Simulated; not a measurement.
## Geometry relaxation, with input and output: Ta16O40F (part 3 of 3)

Continued. System: Ta16O40F (defect cell, 57 atoms in the cell). Method: DFT PBE, scalar-relativistic, plane waves, PAW, spin-polarised; cutoff 420 eV, 2×1×1 k-mesh, Gaussian smearing of 0.05 eV, collinear spins. The structure derives from a Materials Project entry.

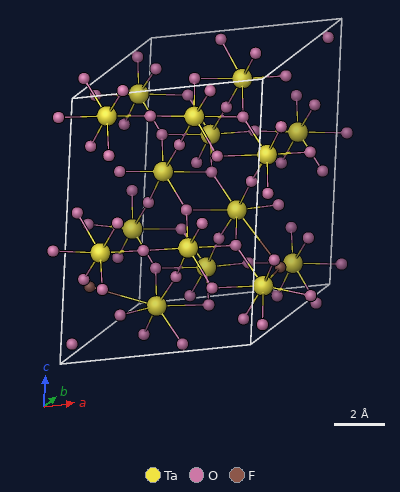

Figure 1. The geometry at step 19 of the log (ball-and-stick view of the cell of the calculation, seen slightly off an axis; bonded neighbours outside the cell are drawn too).

Output, continued
```
    - { symbol: O, position: [0.0053826115257185475, 0.10798680651511344, 0.047374347524716746] }
    - { symbol: O, position: [0.3819870329863909, 0.10939497969294412, 0.8583655290500914] }
    - { symbol: O, position: [0.8675614126276892, 0.6222318864190495, 0.8707310996088824] }
    - { symbol: O, position: [0.1217805782320528, 0.37091829090516326, 0.619524154556012] }
    - { symbol: O, position: [0.6222178200429243, 0.8708160144518011, 0.6202037026021272] }
    - { symbol: O, position: [0.8595143701570187, 0.6340747872878584, 0.3850061108670766] }
    - { symbol: O, position: [0.37896662767876554, 0.11804843806519075, 0.3683437832486622] }
    - { symbol: O, position: [0.622430105298126, 0.8674515495782613, 0.11938622909046584] }
    - { symbol: O, position: [0.18593136520241396, 0.30383775728218665, 0.05587160816725492] }
    - { symbol: F, position: [1.0355462774300275, 0.4584740474878434, 0.20652529021303573] }
--- Löwdin populations: 57 sites ---
  site symbol       q [e]    m [muB]
     0     Ta     11.2128     0.0000
     1     Ta     11.2220     0.0000
     2     Ta     11.2216     0.0000
     3     Ta     11.2191     0.0000
     4     Ta     11.2143     0.0000
     5     Ta     11.2175     0.0000
     6     Ta     11.2170     0.0000
     7     Ta     11.2035     0.0000
     8     Ta     11.2123     0.0000
     9     Ta     11.2173     0.0000
    10     Ta     11.2240     0.0000
    11     Ta     11.2201     0.0000
    12     Ta     11.2191     0.0000
    13     Ta     11.2224     0.0000
    14     Ta     11.2198     0.0000
    15     Ta     11.2040     0.0000
    16      O      6.6525    -0.0000
    17      O      6.6510    -0.0000
    18      O      6.6502    -0.0000
    19      O      6.6470    -0.0000
    20      O      6.6457    -0.0000
    21      O      6.6464    -0.0000
    22      O      6.6470    -0.0000
    23      O      6.6505    -0.0000
    24      O      6.6559    -0.0000
    25      O      6.6516    -0.0000
    26      O      6.6538    -0.0000
    27      O      6.6538    -0.0000
    28      O      6.6475    -0.0000
    29      O      6.6547    -0.0000
    30      O      6.6499    -0.0000
    31      O      6.6512    -0.0000
    32      O      6.6684    -0.0000
    33      O      6.6735    -0.0000
    34      O      6.6775    -0.0000
    35      O      6.6735    -0.0000
    36      O      6.6735    -0.0000
    37      O      6.6748    -0.0000
    38      O      6.6561    -0.0000
    39      O      6.6695    -0.0000
    40      O      6.6759    -0.0000
    41      O      6.6802    -0.0000
    42      O      6.6783    -0.0000
    43      O      6.6741    -0.0000
    44      O      6.6726    -0.0000
    45      O      6.6759    -0.0000
    46      O      6.6569    -0.0000
    47      O      6.6667    -0.0000
    48      O      6.5925    -0.0000
    49      O      6.6130    -0.0000
    50      O      6.6097    -0.0000
    51      O      6.6045    -0.0000
    52      O      6.5922    -0.0000
    53      O      6.6146    -0.0000
    54      O      6.6235    -0.0000
    55      O      6.6324    -0.0000
    56      F      7.4573    -0.0000
  spilling = 0.004478 (of n_electrons = 455.000000)
settings of this run that can trade accuracy for cost: output.eigenvalues: false. Do not mix this run's numbers with those of runs without the same settings; the input reference describes each key
```

Trajectory as extended XYZ (Å, eV, eV/Å), 4 of the 28 frames kept, from step=1 to step=28
```
57
Lattice="2.0225 -3.8627 6.5290 -5.6604 3.8627 6.5290 -7.6828 -7.7254 0.0000" Properties=species:S:1:pos:R:3:forces:R:3 step=1 energy=-182472.79199
Ta   -6.6271   -7.7254    5.1665    0.6955   0.1982   0.0550
Ta  -10.4685   -3.8627    5.1665    0.0437  -0.1358  -0.3694
Ta   -6.6271   -3.8627    5.1665    0.3202   0.0496  -0.0640
Ta   -8.4460   -3.8627   11.6954   -0.0750  -0.1451   0.0929
Ta   -6.6271    0.0000    5.1665    0.4109  -0.1996   0.5434
Ta   -2.7739   -3.8748    5.1528   -0.6645  -0.1132   0.1081
Ta   -4.6046    0.0000   11.6954   -0.1278  -0.0731  -0.1727
Ta   -2.7348   -0.0086    5.1733   -1.4918  -0.2604   0.0244
Ta   -6.7161   -7.7254    1.3625    0.5299   0.0181  -0.0597
Ta   -8.5526   -7.7192    7.8567    0.7557   1.3670   1.2792
Ta   -4.6936   -7.7254    7.8915   -0.1194   0.4813  -0.0110
Ta   -8.5351   -3.8627    7.8915   -0.1692  -0.1509  -0.0355
Ta   -4.7194   -3.8472    7.9337    1.0885  -0.9029  -1.6826
Ta   -2.8747   -3.8627    1.3625   -0.1344  -0.1107  -0.0681
Ta   -4.6936    0.0000    7.8915    0.1925   0.1272  -0.5910
Ta   -0.8209   -3.8504    7.9068   -0.1803  -1.9958  -0.0690
O    -6.5914   -5.7941    5.2123   -0.0945  -0.2243  -0.0462
O    -8.4104   -5.7941   11.7412   -0.0007   0.1533  -0.0205
O    -6.5914   -1.9314    5.2123   -0.0647   0.1373  -0.0576
O    -2.7500   -5.7941    5.2123    0.0097  -0.2035  -0.1293
O    -4.5690   -1.9314   11.7412   -0.0588   0.1410  -0.0483
O    -2.7796   -1.9328    5.1722   -0.9379   1.2943  -3.1868
O    -6.5914   -9.6568    5.2123   -0.0442  -0.0808  -0.0110
O   -10.4329   -5.7941    5.2123    0.0527  -0.0306  -0.1553
O    -6.7517   -5.7941    1.3167   -0.0573  -0.2618   0.0387
O    -8.5707   -5.7941    7.8457    0.1832   0.3532   0.0503
O    -4.7293   -5.7941    7.8457   -0.0429  -0.1013   0.0741
O    -8.5707   -1.9314    7.8457    0.0454   0.1029   0.0525
O    -4.7044   -1.9304    7.8612   -0.1464   0.3205   0.0705
O    -2.9103   -1.9314    1.3167    0.1390   0.6428   0.0726
O    -4.7293    1.9314    7.8457   -0.1049   0.1731   0.1010
O    -0.8903   -1.8995    7.8240    6.5983   2.3518   3.7772
O    -8.5250   -7.7434    5.6950    0.1110  -0.0100  -0.1978
O   -10.3564   -7.7254   12.2132   -0.2281   0.0079  -0.0157
O    -8.5375   -3.8627    5.6843    0.0375   0.0062   0.0195
O    -4.6961   -7.7254    5.6843   -0.0662  -0.0154  -0.1260
O    -6.5150   -3.8627   12.2132    0.0305   0.0234  -0.0644
O    -4.6961   -3.8627    5.6843    0.0417   0.0389   0.0330
O    -0.8767   -3.8563    5.6768    1.1052  -0.1042  -0.2101
O    -4.6961    0.0000    5.6843    0.0616   0.0042  -0.0563
O   -10.4660   -3.8627    7.3737   -0.0714   0.0119   0.1374
O    -6.6246   -7.7254    7.3737    0.0725  -0.0316  -0.0780
O    -4.8057   -3.8627    0.8447    0.1468  -0.0133   0.0422
O    -6.6246   -3.8627    7.3737    0.0834   0.0543   0.2368
O    -2.7228   -3.8802    7.3380   -4.9971  -7.5872   1.9231
O    -6.6246    0.0000    7.3737    0.1105  -0.0095   0.1134
O    -2.7663    0.0616    7.3301   -0.9182   0.2060   0.4378
O    -0.9643    0.0000    0.8447   -0.1319   0.1082   0.0325
O    -6.6716   -7.7254    3.2645   -0.0533  -0.0114   0.0287
O    -8.4905   -7.7254    9.7934   -0.0999  -0.0503  -0.3207
O    -6.6716   -3.8627    3.2645    0.0034  -0.0303   0.0775
O    -8.4905   -3.8627    9.7934    0.0188   0.0119  -0.0294
O    -4.6491   -3.8627    9.7934   -0.0144   0.0223   0.4984
O    -2.8302   -3.8627    3.2645    0.0434  -0.0764  -0.3763
O    -4.6491    0.0000    9.7934    0.0311   0.0136   0.1073
O    -2.8302    0.0000    3.2645    0.1476   0.3335  -0.6322
F    -2.2691   -2.2624    7.0647   -2.0153   4.1755  -1.1425
57
Lattice="2.0225 -3.8627 6.5290 -5.6604 3.8627 6.5290 -7.6828 -7.7254 0.0000" Properties=species:S:1:pos:R:3:forces:R:3 step=10 energy=-182478.52210
Ta   -6.6409   -7.7359    5.1536   -0.0683  -0.0491   0.1007
Ta  -10.5057   -3.8997    5.1287   -0.0625   0.0071   0.1002
Ta   -6.6591   -3.8753    5.1315    0.0156  -0.0428   0.0050
Ta   -8.4527   -3.8953   11.6524   -0.0645  -0.0345  -0.0394
Ta   -6.6493   -0.0084    5.1288   -0.0164  -0.0160   0.0780
Ta   -2.8129   -3.8942    5.1530    0.0361  -0.1319  -0.2627
Ta   -4.6260   -0.0094   11.6841   -0.1065   0.0171   0.1863
Ta   -2.8235   -0.0275    5.1556    0.0196   0.0813  -0.0371
Ta   -6.7341   -7.7379    1.3491   -0.1992   0.0784   0.0226
Ta   -8.5762   -7.7421    7.8791    0.1010   0.1517  -0.0903
Ta   -4.7021   -7.7283    7.8598   -0.1858   0.0023  -0.0371
Ta   -8.5477   -3.8318    7.8526   -0.0187   0.1708  -0.0393
Ta   -4.6984   -3.8712    7.8581   -0.2388  -0.1146   0.0391
Ta   -2.8855   -3.7867    1.3429    0.0009   0.1021  -0.0033
Ta   -4.7126   -0.0059    7.8780   -0.1236   0.1174   0.0788
Ta   -0.8946   -3.7554    7.9010    0.1145   0.0253  -0.0113
O    -6.6700   -5.8061    5.1664   -0.0098   0.0460  -0.0188
O    -8.4020   -5.8081   11.7303    0.0128   0.0246   0.0292
O    -6.6132   -1.9373    5.1486    0.0273   0.0488  -0.0194
O    -2.6793   -5.8050    5.0620    0.0493   0.0952   0.0496
O    -4.6532   -1.9319   11.7078   -0.0051  -0.0276  -0.0130
O    -2.8164   -1.9454    5.1832   -0.0242  -0.0582   0.0780
O    -6.5407   -9.6642    5.1495    0.0820  -0.0205  -0.0679
O   -10.3495   -5.8108    5.1130    0.0491  -0.0006   0.0112
O    -6.7391   -5.7980    1.2529    0.0778   0.0056  -0.0354
O    -8.4782   -5.8690    7.8404    0.0053   0.0163  -0.0151
O    -4.8023   -5.7977    7.8596    0.0865   0.0727  -0.0349
O    -8.5948   -1.9266    7.8576    0.0116  -0.0528   0.0298
O    -4.7168   -1.9371    7.7703    0.0247  -0.0618  -0.0596
O    -2.8313   -1.8452    1.3381   -0.0109  -0.1057  -0.0539
O    -4.7744    1.9239    7.8731    0.0351  -0.0855  -0.0475
O     0.0201   -1.9080    8.1240   -0.2643  -0.0901  -0.0930
O    -8.5564   -7.8702    5.7084   -0.0578   0.0083  -0.0520
O   -10.3730   -7.7736   12.1881    0.0429  -0.0296  -0.0218
O    -8.5587   -3.8549    5.6523   -0.0123   0.0086   0.0290
O    -4.6928   -7.6927    5.6303    0.0230   0.0321   0.0031
O    -6.5270   -3.8659   12.1971    0.0166  -0.0293   0.0046
O    -4.7232   -3.9083    5.6358    0.0835  -0.0203   0.0027
O    -0.8753   -3.7182    5.7255   -0.0678  -0.0296  -0.0746
O    -4.7295    0.0335    5.6554    0.0335   0.0340  -0.0141
O   -10.4746   -3.9322    7.3556    0.0580  -0.0160   0.0035
O    -6.6150   -7.6661    7.3027    0.1460   0.0160   0.0553
O    -4.8077   -3.7929    0.8131    0.0518  -0.0205  -0.0056
O    -6.6387   -3.8452    7.3336    0.0222  -0.0277   0.0306
O    -2.8118   -4.0365    7.2941    0.0363   0.0703   0.0269
O    -6.6414   -0.0186    7.3537    0.0199   0.0088  -0.0010
O    -2.8118    0.1228    7.3078    0.0085  -0.0890   0.0730
O    -0.9705   -0.0667    0.7969    0.1322   0.0091   0.0313
O    -6.7052   -7.7055    3.2410   -0.0252   0.0112  -0.0107
O    -8.6771   -7.6922    9.7820    0.0949   0.0122   0.0196
O    -6.6673   -3.8882    3.2272   -0.0343   0.0003   0.0082
O    -8.5089   -3.9258    9.7475   -0.0094  -0.0235   0.0241
O    -4.6460   -3.8416    9.7578   -0.0138   0.0192  -0.0670
O    -2.8591   -3.8306    3.2281   -0.0044   0.0326   0.0984
O    -4.7007   -0.0381    9.7731   -0.0159  -0.0091  -0.0648
O    -2.9549   -0.0285    3.2621    0.1194  -0.1109  -0.0332
F    -2.0483   -1.9890    8.3265    0.0008  -0.0290   0.1062
57
Lattice="2.0225 -3.8627 6.5290 -5.6604 3.8627 6.5290 -7.6828 -7.7254 0.0000" Properties=species:S:1:pos:R:3:forces:R:3 step=19 energy=-182479.48253
Ta   -6.6137   -7.7657    5.1216   -0.0315  -0.0767  -0.0688
Ta  -10.5182   -3.9430    5.1346    0.0128   0.0653   0.1238
Ta   -6.6553   -3.9068    5.1200    0.0400   0.1154   0.0385
Ta   -8.4315   -3.9320   11.6282    0.0251   0.0655   0.0311
Ta   -6.6010   -0.0338    5.1159    0.1178  -0.0122   0.0541
Ta   -2.8158   -3.9306    5.1182   -0.0191   0.0827   0.0090
Ta   -4.6935   -0.0370   11.7112    0.0362   0.0481  -0.1107
Ta   -2.7181   -0.0775    5.0578   -0.1725   0.0368  -0.0859
Ta   -6.8106   -7.6679    1.3200    0.3240   0.0570   0.1626
Ta   -8.5330   -7.6173    7.8578    0.0253   0.2327  -0.0049
Ta   -4.6919   -7.6603    7.8463    0.0892  -0.0440   0.0229
Ta   -8.5754   -3.7244    7.8353   -0.0245   0.0638   0.0255
Ta   -4.7286   -3.7969    7.8842   -0.1358   0.1100   0.0335
Ta   -2.8639   -3.6675    1.3096   -0.0381  -0.5008  -0.0041
Ta   -4.6783    0.0584    7.8808   -0.0848  -0.0202  -0.0480
Ta   -1.0311   -3.6610    8.0434    0.1825  -0.6660   0.0222
O    -6.6215   -5.7987    5.1563   -0.0159  -0.0283   0.0074
O    -8.4247   -5.8147   11.6978    0.0167  -0.0561  -0.0072
O    -6.5432   -1.9321    5.1325   -0.0230  -0.0360   0.0148
O    -2.6743   -5.8092    5.0330   -0.0250  -0.0894   0.0547
O    -4.5890   -1.9276   11.6945    0.0235  -0.0113  -0.0216
O    -2.8140   -1.9461    5.2817   -0.0009   0.0055  -0.0937
O    -6.5138   -9.6599    5.1208   -0.0397   0.0198   0.0386
O   -10.4069   -5.8269    5.1892    0.0034   0.0509  -0.0293
O    -6.6873   -5.7603    1.2388   -0.0023  -0.0425   0.0058
O    -8.4644   -5.7566    7.7954   -0.0416  -0.0559   0.0006
O    -4.7423   -5.7578    7.8371    0.1247  -0.0799  -0.0289
O    -8.5153   -1.8629    7.8730   -0.0228   0.1047  -0.0245
O    -4.7014   -1.9041    7.7473    0.0759  -0.0359   0.0719
O    -2.8812   -1.8252    1.2323   -0.0624   0.5278   0.0245
O    -4.6323    1.9577    7.8121   -0.0181   0.0285   0.0099
O    -0.6684   -1.8933    7.6932   -0.0510   0.2502   0.1274
O    -8.5178   -7.7367    5.6883    0.0322  -0.0140   0.0205
O   -10.3804   -7.7450   12.1743   -0.0238  -0.0052  -0.0253
O    -8.5631   -3.8163    5.6431    0.0339  -0.0439  -0.0246
O    -4.6728   -7.6706    5.6172   -0.0413   0.0031   0.0208
O    -6.5022   -3.8803   12.1866   -0.0051   0.0204   0.0116
O    -4.7236   -3.9033    5.5945   -0.0718  -0.0139   0.0016
O    -0.8977   -3.7832    5.6821    0.0354  -0.0552   0.0085
O    -4.6650    0.0287    5.6099   -0.0262  -0.0254   0.0958
O   -10.4696   -3.8443    7.3414   -0.0796  -0.0168  -0.0509
O    -6.5844   -7.6793    7.3122   -0.0773  -0.1071   0.0445
O    -4.7886   -3.8004    0.7939   -0.0276  -0.0088   0.0013
O    -6.6311   -3.8162    7.3044    0.0591  -0.0438  -0.0059
O    -2.8498   -3.9760    7.2330    0.0342   0.1281   0.0020
O    -6.6021    0.0518    7.3254    0.0013   0.0028  -0.0168
O    -2.7520   -0.0065    7.4132    0.0583  -0.0288  -0.0190
O    -0.9744   -0.0053    0.8075   -0.3322   0.0717  -0.0262
O    -6.7397   -7.6865    3.2261    0.0338  -0.0183  -0.0799
O    -8.5298   -7.7412    9.7606    0.0164  -0.0575  -0.0674
O    -6.7344   -3.8738    3.2149    0.0122   0.0375  -0.0495
O    -8.5549   -3.9082    9.7340    0.0152   0.0154   0.0253
O    -4.9005   -3.8533    9.7697   -0.1266   0.0271  -0.1163
O    -2.8760   -3.7374    3.2083    0.0083  -0.0093  -0.0508
O    -4.7932   -0.0059    9.7696    0.0585   0.0016   0.0008
O    -2.2332   -0.1747    3.2561    0.2397   0.0678  -0.1314
F    -2.3610   -3.0523    9.3942   -0.1146  -0.0378   0.0809
57
Lattice="2.0225 -3.8627 6.5290 -5.6604 3.8627 6.5290 -7.6828 -7.7254 0.0000" Properties=species:S:1:pos:R:3:forces:R:3 step=28 energy=-182480.09602
Ta   -6.6222   -7.7016    5.0988   -0.0077  -0.0028  -0.0005
Ta  -10.4794   -3.8455    5.0868   -0.0037  -0.0049  -0.0178
Ta   -6.6232   -3.8381    5.1220   -0.0025  -0.0098  -0.0006
Ta   -8.4317   -3.8372   11.6551   -0.0041  -0.0120   0.0017
Ta   -6.6178    0.0235    5.1168    0.0145   0.0031   0.0035
Ta   -2.7514   -3.8334    5.1869    0.0051   0.0067   0.0166
Ta   -4.6189    0.0228   11.6411    0.0097   0.0026   0.0110
Ta   -2.7428    0.0201    4.8773    0.0112   0.0094   0.0093
Ta   -6.7166   -7.6958    1.3276    0.0007  -0.0062   0.0027
Ta   -8.5580   -7.7002    7.8003    0.0010  -0.0103   0.0013
Ta   -4.6948   -7.6926    7.8473   -0.0106  -0.0187  -0.0060
Ta   -8.5421   -3.8292    7.8459   -0.0056  -0.0220  -0.0044
Ta   -4.6851   -3.8291    7.8605    0.0119   0.0004  -0.0045
Ta   -2.8595   -3.8227    1.3633    0.0031   0.0030  -0.0020
Ta   -4.6575    0.0307    7.8045    0.0159   0.0081  -0.0063
Ta   -0.7776   -3.8306    8.0696    0.0212   0.0204  -0.0011
O    -6.7018   -5.7672    5.1440   -0.0017   0.0207  -0.0009
O    -8.4937   -5.7659   11.6872    0.0013   0.0200   0.0005
O    -6.6983   -1.9046    5.1664   -0.0023   0.0064  -0.0056
O    -2.8534   -5.7598    5.1530   -0.0002   0.0058  -0.0025
O    -4.6671   -1.9037   11.6659   -0.0021  -0.0117  -0.0011
O    -2.8830   -1.8828    5.0788   -0.0003  -0.0159   0.0011
O    -6.6894   -9.6231    5.1178   -0.0070  -0.0055   0.0015
O   -10.5430   -5.7904    5.0921    0.0005  -0.0051  -0.0043
O    -6.8105   -5.7647    1.2819    0.0007   0.0193   0.0001
O    -8.6267   -5.7658    7.8164    0.0019   0.0273  -0.0021
O    -4.7852   -5.7639    7.7937   -0.0004   0.0122   0.0007
O    -8.6403   -1.8976    7.8109   -0.0019   0.0144   0.0036
O    -4.7961   -1.9012    7.8091   -0.0058  -0.0086   0.0036
O    -2.9856   -1.8766    1.3475   -0.0035  -0.0232   0.0010
O    -4.7956    1.9645    7.8239   -0.0017  -0.0053  -0.0022
O    -0.9436   -1.9236    7.8820   -0.0006  -0.0116   0.0000
O    -8.5528   -7.7144    5.6618    0.0032  -0.0003  -0.0011
O   -10.3816   -7.6955   12.1456   -0.0011  -0.0019   0.0036
O    -8.5756   -3.8459    5.6198    0.0100   0.0005   0.0026
O    -4.7168   -7.6975    5.6469    0.0062  -0.0028   0.0012
O    -6.5445   -3.8139   12.1909   -0.0057   0.0009   0.0002
O    -4.7301   -3.8304    5.6356   -0.0051  -0.0023  -0.0018
O    -0.8716   -3.8151    5.6700   -0.0043  -0.0002  -0.0074
O    -4.7312    0.0340    5.6548   -0.0184   0.0015   0.0030
O   -10.4892   -3.8482    7.2977    0.0004   0.0014   0.0041
O    -6.6440   -7.7045    7.3197    0.0162  -0.0001  -0.0065
O    -4.8201   -3.8275    0.8148    0.0051   0.0012  -0.0008
O    -6.6569   -3.8352    7.3124    0.0006  -0.0020  -0.0002
O    -2.8081   -3.8166    7.3104   -0.0172   0.0005  -0.0066
O    -6.6503    0.0383    7.3322   -0.0123  -0.0013   0.0025
O    -2.7924    0.0188    7.2775   -0.0068  -0.0017   0.0011
O    -0.9643    0.0303    0.7402   -0.0044   0.0008  -0.0023
O    -6.4413   -7.6842    3.2082   -0.0039   0.0014  -0.0005
O    -8.4571   -7.6744    9.7268    0.0024   0.0025   0.0137
O    -6.6129   -3.8237    3.2168    0.0016   0.0015   0.0073
O    -8.4356   -3.8311    9.7480    0.0036   0.0031   0.0027
O    -4.8087   -3.8451    9.7516    0.0045  -0.0019   0.0018
O    -2.7317   -3.8535    3.2450   -0.0014  -0.0021  -0.0123
O    -4.5685    0.0241    9.7274   -0.0025  -0.0008  -0.0037
O    -1.7730    0.0238    3.1977   -0.0058  -0.0036   0.0031
F    -2.0875   -3.8246    9.7544   -0.0017  -0.0002   0.0002
```

Run time: the run behind this (57 atoms in its input) took 5.6 min (wall time) on 8 threads of Arm Neoverse V2, with a peak memory of 3.6 GiB. The command was `dft run input.yaml --threads 8 --pin off --max-ram 16384MiB --backend cpu --events-out ev --progress --plain --runs-dir out`. The host was shared, and the program was a development build.
